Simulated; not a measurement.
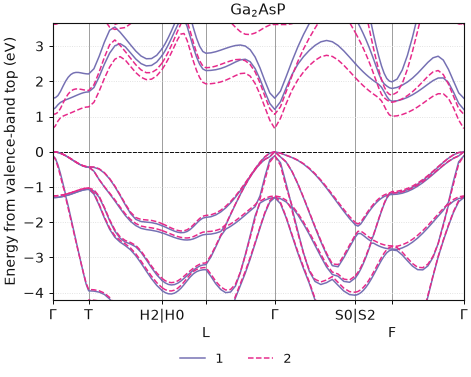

Band structures of Ga2AsP, space group R3m, 4 atoms in the cell, by two methods on the same cell. Each is counted from its own valence-band top.

Question: Which curve is which? The methods: r2SCAN, PBEsol.

Answer: 1 is r2SCAN; 2 is PBEsol. r2SCAN gives a gap of 1.20 eV along the path and PBEsol gives a gap of 0.66 eV along the path.

Settings. r2SCAN: DFT r2SCAN, scalar-relativistic, plane waves, PAW, no spin polarisation, 9×9×9 k mesh, 500 eV cutoff, Gaussian smearing of 0.02 eV. PBEsol: DFT PBEsol, scalar-relativistic, plane waves, PAW, no spin polarisation, 9×9×9 k mesh, 420 eV cutoff, Gaussian smearing of 0.02 eV.

Of two timed runs behind this (inputs of 4 atoms), the shorter needed 2.7 min of wall time and the longer 4.6 min, on one thread of Arm Neoverse V1. The hosts were shared, so the times are rough. The program was a development build.
